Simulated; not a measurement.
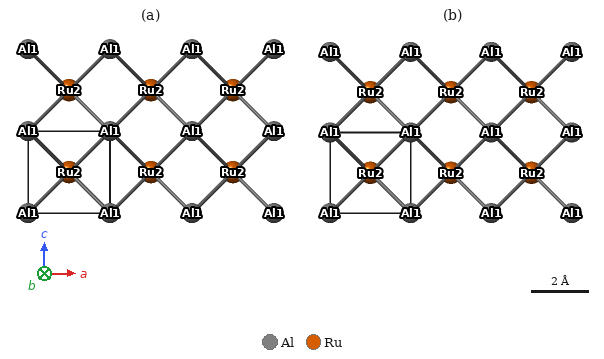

The structure of crystalline AlRu (set up in Pm-3m) before (left) and after (right) a relaxation, at one scale.

Style: ball-and-stick. Shown: the cell of the calculation, repeated 3 × 1 × 2 with one cell outlined, along the b axis.

Case: relaxed at 35 GPa.

Computed with DFT LDA, scalar-relativistic, plane waves, PAW. (plane-wave cutoff 420 eV; k-point mesh 14 × 14 × 14; occupations fermi dirac; smearing width 0.15 eV; target pressure 35 GPa; no spin polarisation; cell and atoms relaxed; force threshold 0.001 eV/Å; at most 60 steps)

Question: What changed between the two?

Answer: The energy rises by 96.5 meV per atom in 4 accepted moves (6 points after the start). With the target pressure of 35 GPa, the enthalpy E + pV changes by −32.7 meV per atom. All forces vanish by symmetry, so only the cell relaxes. Pressure: 17.98 GPa at the start and 35.00 GPa at the end. At 2 points the geometry stayed and the basis and grid were re-selected for the new cell (energy shift of 0.2 meV per atom at most each time). No atom moves by more than 0.005 Å relative to the cell. The volume changes by −4.9 %, with a = b = c 2.890 → 2.842 Å (−1.7 %). Near-neighbour distances that change, for instance: Ru2–Ru2 2.890 → 2.842 Å, Al1–Ru2 2.503 → 2.461 Å. The space group stays Pm-3m (No. 221). The run took 71 s on 1 thread of Intel(R) Xeon(R) Processor @ 2.50GHz (Skylake/Cascade Lake), with other jobs on the host, peak memory 0.35 GiB.
